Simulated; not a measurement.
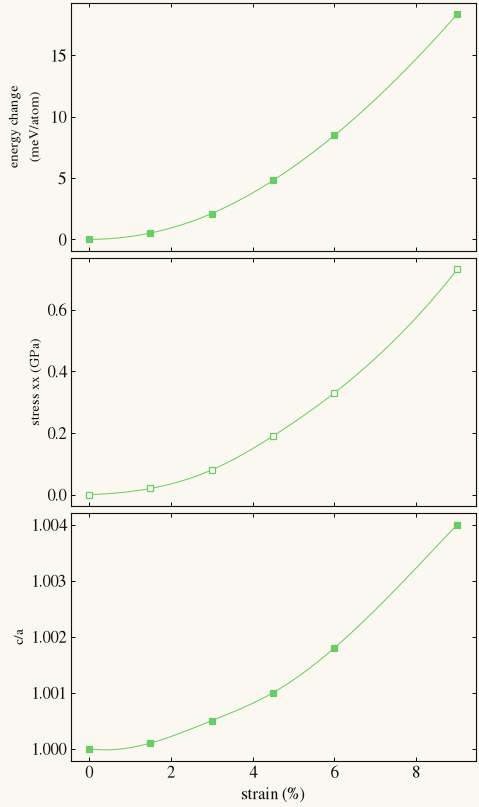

Plotted: energy change, stress xx and c/a against strain for YIn₃, space group Pm-3m (No. 221).

Cell as given: a = 4.614 Å, b = 4.614 Å, c = 4.614 Å, α = 90.00°, β = 90.00°, γ = 90.00°; 4 atoms.

How it was computed, with an electronic-structure code: energy, stress and cell of a relaxed crystal along a series of strains, atoms and what the cell freedom names relaxed within the symmetry; stress is positive in compression; plane waves with PAW datasets, Γ-centred k mesh; energies extrapolated to zero smearing. Level: r2SCAN, no spin polarisation.

wave cutoff 500 eV; k mesh 12×12×12; occupations Gaussian; smearing width 0.1 eV; strain kind shear ca; cell freedom cell held, c moved along a by strain times its height.

Tabulate the plotted points.

| strain (%) | energy change (meV/atom) | stress xx (GPa) | c/a |
| --- | --- | --- | --- |
| 0.0 | 0.00 | 0.00 | 1.0000 |
| 1.5 | 0.52 | 0.02 | 1.0001 |
| 3.0 | 2.11 | 0.08 | 1.0005 |
| 4.5 | 4.81 | 0.19 | 1.0010 |
| 6.0 | 8.48 | 0.33 | 1.0018 |
| 9.0 | 18.35 | 0.73 | 1.0040 |

Timing: 6 timed runs behind this (r2SCAN single point; inputs of 4 atoms) took 60 s to 8.1 min of wall time each (median 6.4 min), on one thread of Arm Neoverse N1. The hosts were shared with other jobs. The program was a development build.
